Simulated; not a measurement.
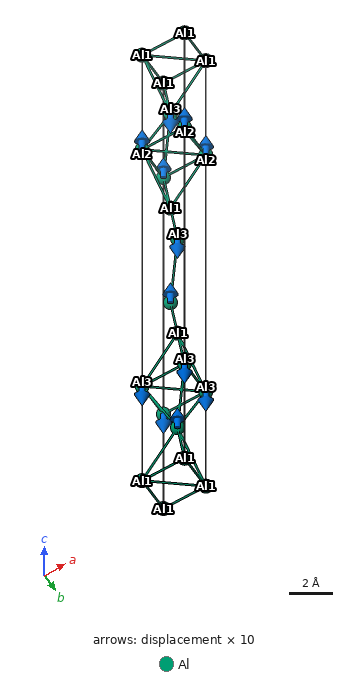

A symmetric starting cell of Al (made from another compound by putting Al in place of In). The blue arrows show how the atoms are displaced (without the part that the change of the cell carries along), magnified 10 times. Besides, the cell is strained by −3.7 % along c and +5.3 % across it (volume +6.7 %). Style: ball-and-stick. Shown: the conventional cell (3 times the calculation's cell), from a free direction. Lengths and directions refer to the drawn axes.

Theory: DFT PBE, scalar-relativistic, plane waves, PAW. Set-up: plane-wave cutoff 420 eV; k-point mesh 15 × 15 × 15; occupations gaussian; smearing width 0.1 eV; no spin polarisation.

> Describe the displacements and the computed response.

Atoms are displaced by 0.11 Å relative to the cell: Al2 0.11 Å along +c. No relaxation follows. The starting cell wasn't computed here and needn't be at equilibrium, so pressure and forces aren't due to the change alone. Some distances before and after: Al–Al 3.046 → 2.855 to 3.203 Å. The space group stays R-3m (No. 166). The pressure is −9.6 GPa (not all of it need come from the change, since the unchanged cell can be under pressure at this level too). The principal stresses (compression positive) are −8.9 GPa along c and −10.0 GPa across it. The largest forces, 0.48 eV/Å, act on Al2 and Al3; on Al2 it points along −c. The forces point straight back along the displacements (cosine −1.00).

The PBE single point behind this (3 atoms in its input) took 30 s (wall time) on one thread (processor not recorded). Command: `dft run input.yaml --threads 1 --pin off --max-ram 1331MiB --backend cpu --events-out ev --progress --plain --runs-dir out`. The program was a development build.
